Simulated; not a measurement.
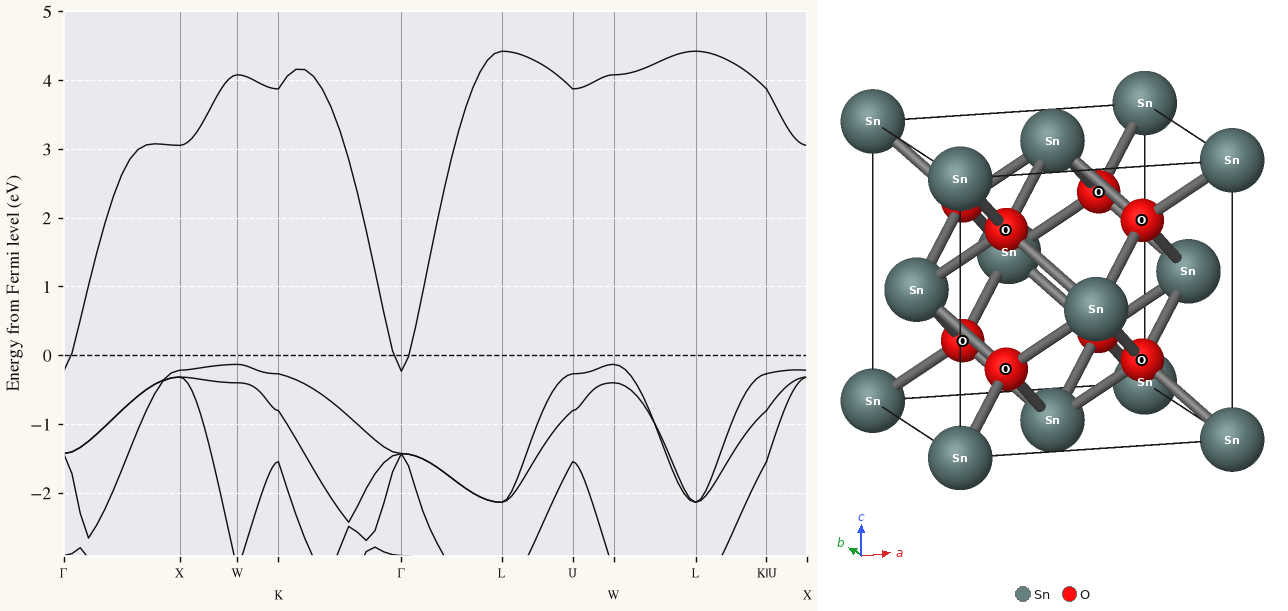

Band structure, beside the structure. Energies are counted from the Fermi level.

The material is fluorite-type SnO$_{2}$, space group Fm-3m (No. 225), 3 atoms in the primitive cell; cubic a = 5.148 Å.

Level of theory: RPBE, built-in PAW, no spin polarisation, no spin-orbit coupling, 9×9×9 k mesh, 420 eV cutoff, Fermi-Dirac smearing of 0.05 eV.

Question: Is there a gap at the Fermi level?

Answer: A metal: 1 band crosses the Fermi level along this path.

Question: On which lines of the path do bands cross the Fermi level?

Answer: Bands cross the Fermi level on Γ–X, K–Γ and Γ–L, and not on X–W, W–K, L–U, U–W, W–L, L–K and U–X.

Question: What closes the gap that the band count would allow?

Answer: The first band beyond the electron count dips to 0.23 eV below the Fermi level at Γ, under the top of the band before it at W: an overlap of 0.10 eV. The holes that balance these electrons are too few to show here, so the Fermi level is uncertain on this mesh.

The bands overlap only a little at an even electron count, and semilocal functionals can close small gaps, so the real material need not be a metal. The PAW data sets were made with another functional. The cell is at 4 GPa in this functional. The usual form of SnO2 is rutile.

The RPBE band structure behind this (3 atoms in its input) took 1.5 s of wall time on 2 threads of Arm Neoverse V2, with a peak memory of 0.29 GiB. Launch command: `dft run input.yaml --threads 2 --pin off --max-ram 5632MiB --backend cpu --events-out ev --progress --plain --runs-dir out`. The host was shared, so the time is rough. The program was a development build.
